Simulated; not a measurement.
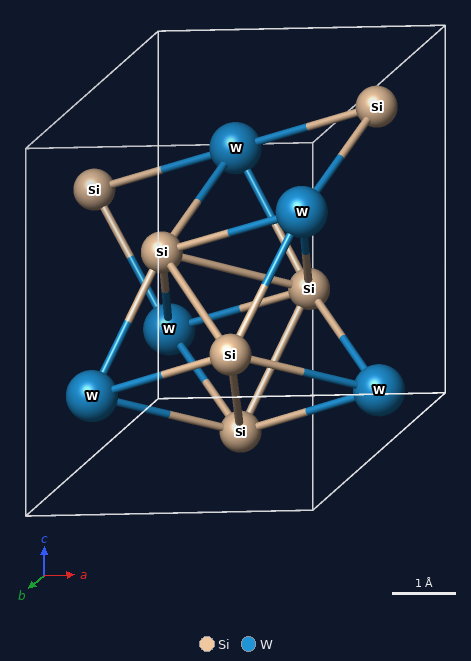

Lattice vibrations of crystalline Si$_{2}$W, at the zone centre. A ball-and-stick model of the cell of the calculation, seen from a free direction.

Level of theory: DFT PBE, scalar-relativistic, plane waves, PAW.

Input file:
```yaml
crystal:
  lattice:
    - [4.6141329408, 2.9e-09, 0.0]
    - [-2.3070664729, 3.9959563417, 0.0]
    - [0.0, 0.0, 6.6460051788]
  atoms:
    - { symbol: Si, position: [0.8363448349, 0.6726896697, 0.5] }
    - { symbol: Si, position: [0.1636551651, 0.8363448349, 0.8333333333] }
    - { symbol: Si, position: [0.6726896697, 0.8363448349, 0.1666666667] }
    - { symbol: Si, position: [0.1636551651, 0.3273103303, 0.5] }
    - { symbol: Si, position: [0.8363448349, 0.1636551651, 0.8333333333] }
    - { symbol: Si, position: [0.3273103303, 0.1636551651, 0.1666666667] }
    - { symbol: W, position: [0.0, 0.5, 0.1666666667] }
    - { symbol: W, position: [0.5, 0.5, 0.8333333333] }
    - { symbol: W, position: [0.5, 0.0, 0.5] }
basis:
  ecutwfc: 420
kpoints:
  mp_grid: { grid: [12, 12, 6] }
hamiltonian:
  xc: pbe
scf:
  occupations: { method: gaussian, width: 0.1 }
output:
  eigenvalues: true
phonons:
  method: dfpt
  eigenvectors: true
```

Command:
```bash
dft run input.yaml --threads 1 --pin off --max-ram 2560MiB --backend cpu --events-out ev --progress --plain --runs-dir out
```

Frequencies are those without the non-analytic (LO–TO) term.

Give the spectrum at this point.

Answer. The calculation's cell holds 9 atoms, so there are 24 optical modes, in 16 levels. The optical modes span 3B₁ + 4E₁ + 2B₂ + 4E₂ + 2A₂ + A₁. No level is unstable.

```
level  symmetry  frequency (cm⁻¹)                    activity
    1        B₁               151                      silent
    2        E₁               153  infrared- and Raman-active
    3        B₂               153                      silent
    4        E₂               186                Raman-active
    5        E₁               219  infrared- and Raman-active
    6        A₂               238             infrared-active
    7        B₂               261                      silent
    8        E₁               271  infrared- and Raman-active
    9        B₁               280                      silent
   10        E₂               338                Raman-active
   11        E₁               342  infrared- and Raman-active
   12        A₂               359             infrared-active
   13        B₁               367                      silent
   14        E₂               389                Raman-active
   15        A₁               403                Raman-active
   16        E₂               408                Raman-active
```

The modes drawn as arrows (one member of each degenerate set), 6 of the levels:

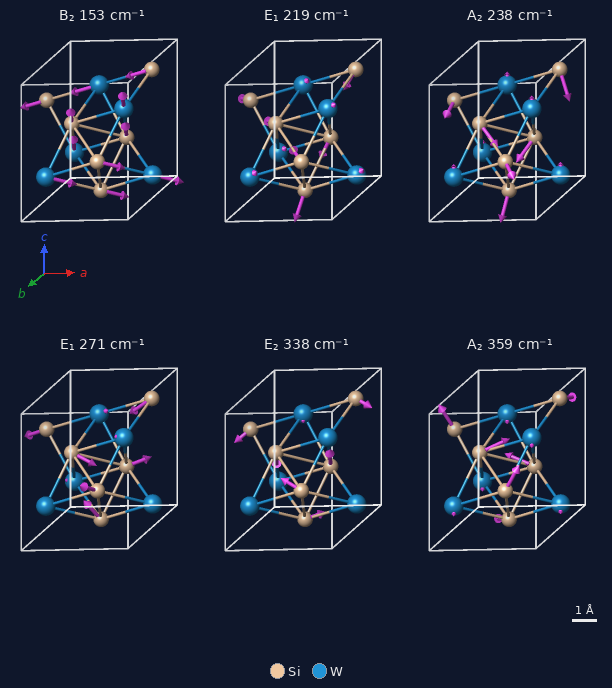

Cost: the PBE phonon run behind this took 17 min of wall time on one thread of AMD EPYC 9R45 (Zen 5), with a peak memory of 2.4 GiB. The host was shared, so the time is rough. The program was a development build.
